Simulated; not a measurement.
```
CELL_PARAMETERS angstrom
2.98262 0.00000 0.00000
0.00000 2.98262 0.00000
0.00000 0.00000 26.93050
ATOMIC_POSITIONS crystal
Ru 0.50000 0.50000 0.27849
Al 0.00000 0.00000 0.33387
Ru 0.50000 0.50000 0.38925
Al 0.00000 0.00000 0.44462
Ru 0.50000 0.50000 0.50000
Al 0.00000 0.00000 0.55538
Ru 0.50000 0.50000 0.61075
Al 0.00000 0.00000 0.66613
Ru 0.50000 0.50000 0.72151
```

Not relaxed (largest force component 0.6 eV/Å); computed without spin polarisation.

Method: DFT r2SCAN, scalar-relativistic, plane waves, PAW.

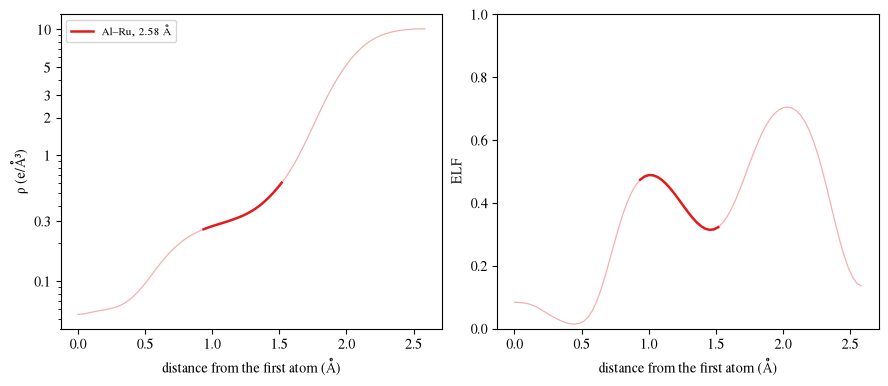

Al$_{4}$Ru$_{5}$ (slab). Valence electron density and ELF along straight lines between neighbouring atoms. Thin, pale parts lie inside the atomic spheres.

In a PAW calculation such maps are meaningful between the atoms, not at the nuclei.

> What can be read from the curves?

Al–Ru (2.58 Å): ρ is about 0.36 e/Å³ halfway; the ELF is about 0.35 at the midpoint.

Run time: the r2SCAN single point behind this (9 atoms in its input) took 24 s of wall time on 2 threads of Intel Xeon 6975P-C (Granite Rapids), with a peak memory of 1.1 GiB. The host was shared, so the time is rough. The program was a development build.
